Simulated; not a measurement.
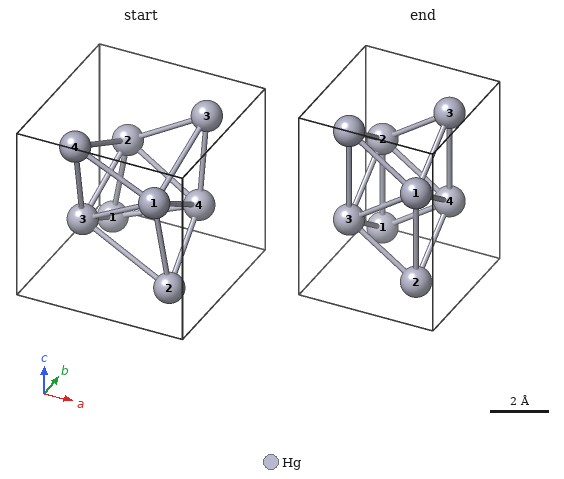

The structure of a crystal of Hg (set up in I-42d) before (left) and after (right) a relaxation, at one scale.

The picture is a ball-and-stick view of the conventional cell (2 times the calculation's cell), seen from a free direction. Lengths and directions refer to the drawn axes.

The calculation used DFT PBE+D3(BJ), scalar-relativistic, plane waves, PAW. Set-up: plane-wave cutoff 420 eV; k-point mesh 8 × 8 × 8; occupations gaussian; smearing width 0.01 eV; no spin polarisation; cell and atoms relaxed; force threshold 0.005 eV/Å; at most 80 steps.

Q: Summarise the run.

A: The largest moves relative to the cell, 0.24 Å, are those of Hg1, Hg2, Hg3 and Hg4. Hg2 goes along −a. Cell: a = b 6.454 → 5.222 Å (−19.1 %), c 6.689 → 7.336 Å (+9.7 %). Volume −28.2 %. Some distances before and after: Hg1–Hg3 3.910 → 3.191 Å, Hg1–Hg2 3.396 → 3.668 Å, Hg1–Hg3 (another image) 3.388 → 3.191 Å. The space group (tolerance 0.01 Å) goes from I-42d (No. 122) to I4/mmm (No. 139). After 14 accepted moves (20 points after the start) the energy has fallen by 0.467 eV per cell of the calculation. Largest force component: 0.0065 eV/Å at the start, under 0.0001 eV/Å at the end. The pressure goes from −1.38 to 0.01 GPa. The line search rejected the trial steps at points 8, 12, 14, 16 of the run, counted from 0. At 2 points the geometry stayed and the basis and grid were re-selected for the new cell (energy shift of 4.6 meV per cell of the calculation at most each time).

Run time: the PBE+D3(BJ) cell relaxation behind this (4 atoms in its input) needed 6.6 min (wall time) on one thread of Intel Xeon Platinum 8559C (Emerald Rapids), with a peak memory of 0.7 GiB. Launch command: `dft run input.yaml --threads 1 --pin off --max-ram 2560MiB --backend cpu --events-out ev --progress --plain --runs-dir out`. The host was shared, so the time is rough. The program was a development build.
